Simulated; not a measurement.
System: wurtzite AlN, space group P6_3mc, 4 atoms in the cell. The cell is scaled at fixed shape and fractional positions. At 10.43 Å³/atom, a = 3.111 Å, c = 4.978 Å (hexagonal axes). Level of theory: PBE, built-in PAW set, no spin polarisation, no spin-orbit coupling, 11×11×6 k mesh, 420 eV cutoff, Fermi-Dirac smearing of 0.02 eV.

At 4.0 GPa the lowest conduction level lies 4.15 eV (Γ) above the valence top at Γ.

How does this level move from −6.8 GPa to 18.6 GPa?

Answer. Γ rises by 1.06 eV. A straight line through the points has a slope of +41 at Γ (meV per GPa). The points bend away from straight lines by up to 0.03 eV, so these are means over the range.

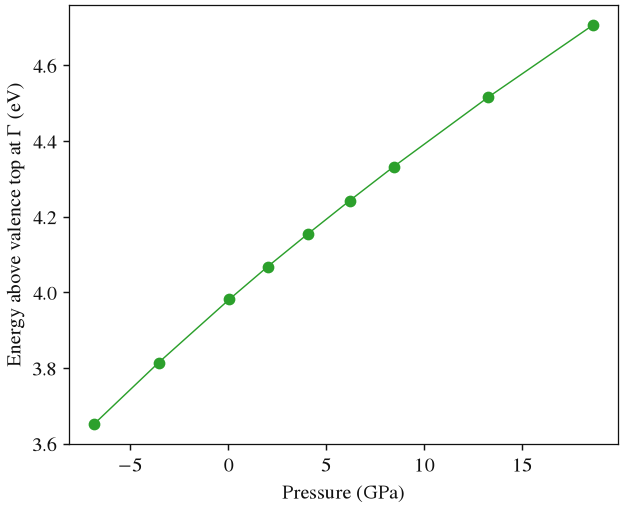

Lowest conduction level at Γ, counted from the valence-band top at Γ.

| pressure | Γ (eV) | volume (Å³/atom) |
| --- | --- | --- |
| −6.8 GPa | 3.65 | 11.06 |
| −3.6 GPa | 3.81 | 10.85 |
| 0.1 GPa | 3.98 | 10.64 |
| 2.0 GPa | 4.07 | 10.54 |
| 4.0 GPa | 4.15 | 10.43 |
| 6.2 GPa | 4.24 | 10.33 |
| 8.4 GPa | 4.33 | 10.22 |
| 13.3 GPa | 4.52 | 10.01 |
| 18.6 GPa | 4.71 | 9.81 |

LDA, GGA and most meta-GGA functionals understate gaps.

Timing: 9 timed runs behind this (inputs of 4 atoms) took 2 s to 1.8 min of wall time each (median 4.1 s), on one thread of various Arm Neoverse and Intel Xeon processors. Launch command: `dft run input.yaml --threads 1 --pin off --max-ram 4096MiB --backend cpu --events-out ev --progress --plain --runs-dir out`. The hosts were shared with other jobs. The program was a development build.
